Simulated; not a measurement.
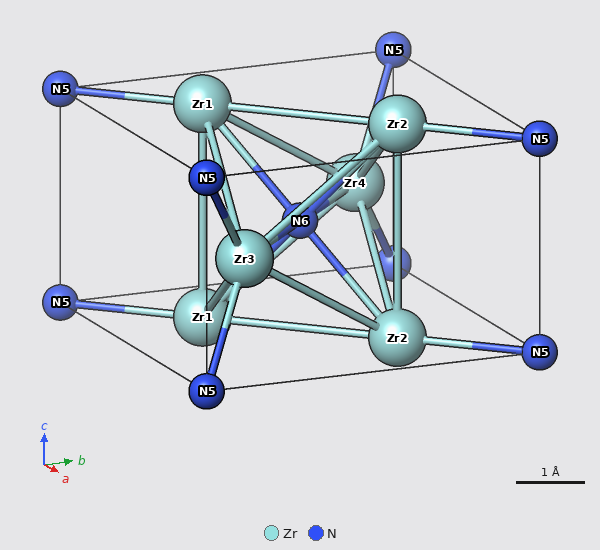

The structure (ball-and-stick view of the cell of the calculation, seen slightly off an axis; atoms are numbered from 1 in the order of the input). An atom can appear more than once, as a periodic image.

# Run report: Zr₂N, single-point calculation

- system: Zr₂N (P4₂/mnm, 6 atoms in the cell)
- method: DFT r2SCAN, scalar-relativistic, plane waves, PAW, no spin polarisation

The structure derives from a Materials Project entry. Figures and captions count atoms from 1; the log counts them from 0 in places.

Input
```yaml
crystal:
  lattice:
    - [5.4170524551, 0.0, 0.0]
    - [0.0, 5.4170524551, 0.0]
    - [0.0, 0.0, 3.300444479]
  atoms:
    - { symbol: Zr, position: [0.2965720822, 0.2965720822, 0.0] }
    - { symbol: Zr, position: [0.7034279178, 0.7034279178, 0.0] }
    - { symbol: Zr, position: [0.7965720822, 0.2034279178, 0.5] }
    - { symbol: Zr, position: [0.2034279178, 0.7965720822, 0.5] }
    - { symbol: "N", position: [0.0, 0.0, 0.0] }
    - { symbol: "N", position: [0.5, 0.5, 0.5] }
basis:
  ecutwfc: 500
kpoints:
  mp_grid: { grid: [10, 10, 16] }
hamiltonian:
  xc: r2scan
scf:
  occupations: { method: gaussian, width: 0.15 }
output:
  forces: true
  stress: true
  eigenvalues: true
  write_density: true
  write_potential: true
  elf: true
  volumetric_format: npy
```

Hardware: 1 thread of AMD EPYC (Zen 3), 32 GiB of memory available, shared host.

Run as:
```bash
dft run input.yaml --threads 1 --pin off --max-ram 2560MiB --backend cpu --events-out ev --progress --plain --runs-dir out
```

What the program printed
```
Engine: dft, x86_64-unknown-linux-gnu
Pseudopotentials: kind: paw
Pseudopotential: Zr, paw, valence charge 12, recommended cutoff 500 eV (meta_gga), Zr.paw
Pseudopotential: N, paw, valence charge 5, recommended cutoff 500 eV (meta_gga), N.paw
Functional definition: r2SCAN
  parameter k0 = 0.174
  parameter k1 = 0.065
  parameter a1 = 4.9479
  exchange = r2scan_x(k0 = k0, k1 = k1, a1 = a1)
  correlation = r2scan_c
Crystal: 6 atoms, lattice volume = 96.850 Å³
Basis set: ecut = 500 eV, 2457 PW (Γ), exchange–correlation on 160×160×100 points (64 copies of the dense FFT grid, shifted against one another)
Bands: 35, of which v1, the nominal top of the filled ones, is band 29 counted from 1 (28 counted from 0)
Symmetry: 16 space group operations
Space group: P42/mnm (ITA 136), of the structure as read, at distance tolerance 4.6e-5 Å
k-points: 189 of 1600
Non-local potential: Zr, projectors of the file, l = 0: 3, l = 1: 2, l = 2: 2, l = 3: 2
Non-local potential: N, projectors of the file, l = 0: 2, l = 1: 2, l = 2: 1
PAW form: soft (Blöchl's): semilocal exchange-correlation on the pseudo side does not see the compensation charge
PAW frozen core: Zr, regenerated for the run's functional (the file was generated under x = pbe(κ = 0.804, μ = 0.2195149727645171), c = pbe(β = 0.06672455060314922))
PAW frozen core: N, regenerated for the run's functional (the file was generated under x = pbe(κ = 0.804, μ = 0.2195149727645171), c = pbe(β = 0.06672455060314922))
PAW one-centre angular grid: Zr, 590 points (default); XC on 160 Gauss nodes
PAW one-centre angular grid: N, 302 points (default); XC on 160 Gauss nodes
Initial density: superposition of atomic densities (neutral atoms: chi_scale 0, normalization atom), corrected by the library's trained network
Initial wavefunctions: pseudopotential atomic-orbital guess
Functional: x = r2scan, c = r2scan; τ floored in thin density (d = 2e-4 eV/Å³)
SCF iter   1: F=—  HF=-17557.897426 eV  |F-HF|=—  |Δ(HF+E_count)|=         —  Δρ=1.56e-2  dr2=3.04e-1  dr2_τ=2.74e-1  ethr=1.77e-3  ⟨swp⟩=4.6  Hψ=26451  notcnv=0
preconditioner: auto → Kerker (q_TF=auto, 2.505 Å⁻¹)  [metal: Δε(μ)=0.024 eV  Ē_g=7.262 eV  σ=0.150 eV  W_gap=0.09  n_scr=22 (ndim 8)  ℏωp=19.2 eV  f_vac=0.000  D(μ)=2.65/eV (n_scr^D=10)]
SCF iter   2: F=—  HF=-17558.064401 eV  |F-HF|=—  |Δ(HF+E_count)|=   1.67e-1  Δρ=7.73e-3  dr2=5.57e-2  dr2_τ=5.19e-3  ethr=5.24e-4  ⟨swp⟩=2.0  Hψ=11536  notcnv=0  defer=182
SCF iter   3: F=—  HF=-17558.063828 eV  |F-HF|=—  |Δ(HF+E_count)|=   5.73e-4  Δρ=2.88e-3  dr2=6.10e-3  dr2_τ=3.84e-4  ethr=9.60e-5  ⟨swp⟩=2.1  Hψ=8871  notcnv=0  defer=182
SCF iter   4: F=—  HF=-17558.065026 eV  |F-HF|=—  |Δ(HF+E_count)|=   1.20e-3  Δρ=8.07e-4  dr2=7.36e-4  dr2_τ=4.78e-5  ethr=1.05e-5  ⟨swp⟩=2.3  Hψ=9760  notcnv=0  defer=182
SCF iter   5: F=—  HF=-17558.065097 eV  |F-HF|=—  |Δ(HF+E_count)|=   7.11e-5  Δρ=3.42e-4  dr2=1.71e-4  dr2_τ=9.53e-6  ethr=1.27e-6  ⟨swp⟩=2.0  Hψ=8944  notcnv=0  defer=182
SCF iter   6: F=—  HF=-17558.065064 eV  |F-HF|=—  |Δ(HF+E_count)|=   3.27e-5  Δρ=6.10e-5  dr2=6.77e-6  dr2_τ=5.86e-8  ethr=2.94e-7  ⟨swp⟩=2.0  Hψ=8415  notcnv=0  defer=182
SCF iter   7: F=—  HF=-17558.065061 eV  |F-HF|=—  |Δ(HF+E_count)|=   2.85e-6  Δρ=1.74e-5  dr2=4.44e-7  dr2_τ=1.36e-8  ethr=1.17e-8  ⟨swp⟩=2.0  Hψ=9854  notcnv=0  defer=182
SCF iter   8: F=-17558.065061 eV  HF=-17558.065061 eV  |F-HF|=8.62e-10  |Δ(HF+E_count)|=   4.03e-8  Δρ=1.37e-6  dr2=1.49e-9  dr2_τ=2.17e-10  ethr=1.72e-10  ⟨swp⟩=14.1  Hψ=45852  notcnv=0
SCF 1 converged in 8 iterations: F = -17558.065061 eV  dr2 = 1.49e-9
  greatest PAW one-centre occupation: 0.990 electrons in one spin orbital (limit 2), on the Zr atom at site 3 (counted from 0), in its partial waves of l = 1
```

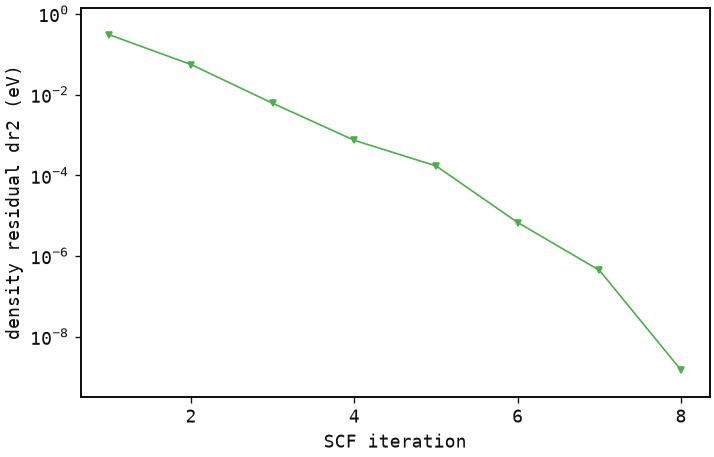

Convergence of the self-consistent field: density residual dr2 against the SCF iteration. The residual falls at every step.

```
SCF converged after 8 iterations
Free energy (F): -17558.065061 eV
Harris-Foulkes:  -17558.065061 eV  (|F-HF|=8.62e-10)
Internal energy: -17558.035412 eV  (E = F + TS)
E sigma→0 (E₀):  -17558.050237 eV
Entropy (-TS):   -0.029649 eV (-4.942 meV/atom)
Fermi energy:    15.019939 eV
--- Per-component energies (eV) ---
  E_band       = -332.347711
  E_kinetic    = 1597.476385
  E_local      = -2736.343977  (includes V_loc(G=0)·N_el)
  E_nonlocal   = 403.137661
  E_hartree    = 861.140405
  E_xc         = -745.738614
  E_vxc        = -1017.969178  (∫ρ·V_xc dr)
  E_paw        = -12139.703500  (= ΣΔE_a)
  E_vpaw       = -360.198384  (= ΣTr[D̂ρ^β])
  E_aug_tail   = 0.000069  (compensation charges beyond the density's cutoff)
  E_vtau       = 59.268238  (kinetic-family band-sum trace: ∫τ·v_τ [+ j·A + Jᵃ·Aᵃ] dr)
  E_ewald      = -4797.285746
  E_core_change = -0.718096  (= ΣΔE_core)
  E_smearing   = -0.029649  (= −TS)
  E_closure    = 0.000000  (closes the sum)
  Σ components = -17558.065061   (vs F -17558.065061, Δ=0.00e0)
--- Forces (eV/Å), atoms counted from 1 ---
  atom   1  Zr    -0.00742087    -0.00742087    -0.00000000
  atom   2  Zr     0.00742087     0.00742087     0.00000000
  atom   3  Zr    -0.00742087     0.00742087    -0.00000000
  atom   4  Zr     0.00742087    -0.00742087     0.00000000
  atom   5  N      0.00000000     0.00000000     0.00000000
  atom   6  N     -0.00000000     0.00000000    -0.00000000
  max |Σ_I F_I| component: 6.94e-18 eV/Å
--- Stress (GPa, compression-positive) ---
       -0.127479      -0.000000       0.000000
       -0.000000      -0.127479       0.000000
        0.000000       0.000000       0.260151
  P = ⅓ Tr σ = 0.0017 GPa (0.017 kbar)
--- Band table (eV; the first three rows and the last of 189) ---
  k-point 0: bands = ["-35.4664", "-35.3203", "-35.3203", "-35.2602", "-13.6952", "-13.0968", "-12.9981", "-12.9981", "-12.7460", "-12.5691", "-12.4757", "-12.4757", "-12.3476", "-12.3448", "-12.3448", "-12.3178", "-1.3415", "0.2023", "8.8883", "8.8883", "9.6029", "10.6547", "10.6547", "10.9242", "11.4743", "12.9767", "15.1089", "15.7745", "15.9172", "16.0477", "16.0477", "16.4642", "16.6031", "16.6031", "17.4928"]
  k-point 1: bands = ["-35.4629", "-35.3188", "-35.3188", "-35.2607", "-13.6834", "-13.0880", "-12.9902", "-12.9902", "-12.7607", "-12.5761", "-12.4950", "-12.4950", "-12.3734", "-12.3480", "-12.3480", "-12.3237", "-1.3168", "0.1941", "8.9497", "8.9497", "9.5320", "10.6577", "10.6577", "11.0268", "11.4263", "13.0352", "15.0480", "15.6101", "15.6483", "15.6483", "16.0362", "16.5513", "16.9606", "16.9606", "17.5467"]
  k-point 2: bands = ["-35.4530", "-35.3147", "-35.3147", "-35.2623", "-13.6488", "-13.0621", "-12.9669", "-12.9669", "-12.8013", "-12.5987", "-12.5486", "-12.5486", "-12.4453", "-12.3589", "-12.3589", "-12.3415", "-1.2465", "0.1681", "9.1226", "9.1226", "9.3787", "10.6650", "10.6650", "11.2842", "11.2903", "13.2023", "14.8818", "15.0847", "15.0847", "15.3243", "16.2095", "16.8042", "17.4115", "17.4115", "17.6840"]
  k-point 188: bands = ["-35.3200", "-35.3200", "-35.2865", "-35.2865", "-13.4906", "-13.4906", "-13.1957", "-13.1957", "-12.6055", "-12.6055", "-12.5921", "-12.5921", "-12.5892", "-12.5892", "-12.4450", "-12.4450", "-0.5121", "-0.5121", "9.8218", "9.8218", "9.9970", "9.9970", "10.2922", "10.2922", "13.3845", "13.3845", "14.2072", "14.2072", "14.6307", "14.6307", "16.1710", "16.1710", "17.6719", "17.6719", "19.0783"]
```

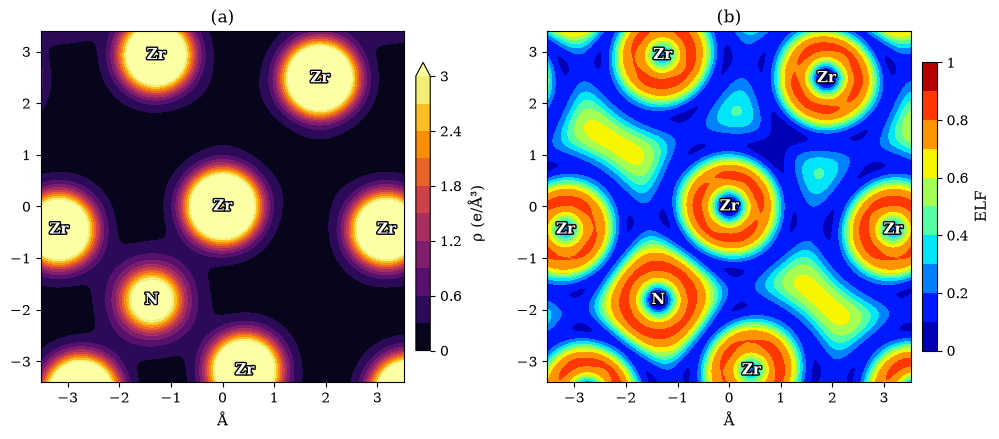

(a) valence charge density (pseudo); (b) electron localisation function on the (111) plane of the conventional cell. The section cuts through Zr and N sites. Zr–N (2.27 Å): ρ at the midpoint is about 0.48 e/Å³; the ELF peaks at about 0.80 in the valence shell of N, 0.7 Å from its nucleus, and drops to about 0.15 between the two atoms; a polar contact without a shared pair, in a metal. Zr–Zr (3.12 Å): ρ at the midpoint is about 0.16 e/Å³; the ELF is about 0.10 at the midpoint; no shared electron pair. Zr–Zr (3.21 Å): ρ is about 0.16 e/Å³ halfway; the ELF is about 0.15 at the midpoint; no shared electron pair. Away from the nuclei the density in this plane falls to 0.14 e/Å³ at its lowest. The strong features right at Zr lie inside the PAW spheres (semicore, d or f shells) and say nothing about bonding. The fields are those of the smooth PAW valence density.

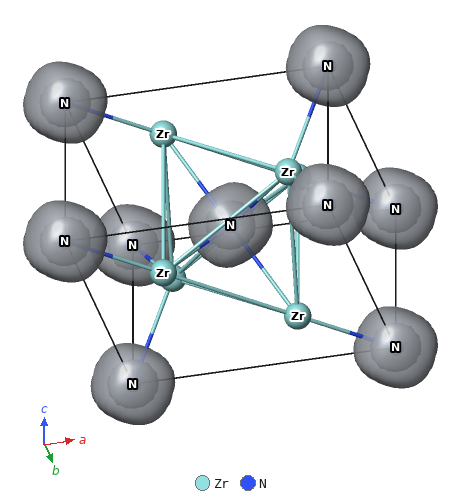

Isosurface of the ELF at 0.75 (grey), seen at an oblique angle. Core shells and regions of very low density are left out. Sticks mark near contacts. The outline is the cell set on symmetry axes. Values along some short contacts: Zr–N (2.27 Å): the ELF peaks at about 0.80 in the valence shell of N, 0.7 Å from its nucleus, and drops to about 0.15 between the two atoms (no shared pair; the contact is polar). Zr–Zr (3.12 Å): the ELF is about 0.10 at the midpoint; no shared electron pair.

Key numbers

| quantity | value |
| --- | --- |
| outcome | converged |
| space group (tolerance 0.01 Å) | P4₂/mnm (136) |
| electrons treated | 58 |
| free energy | −17558.0651 eV |
| Fermi energy | 15.020 eV |
| gap on the k-point mesh | none (metallic) |
| pressure | 0.00 GPa |
| largest force (length of the vector) | 0.010 eV/Å |
| wall time | 2.2 min |
| peak memory | 0.93 GiB |
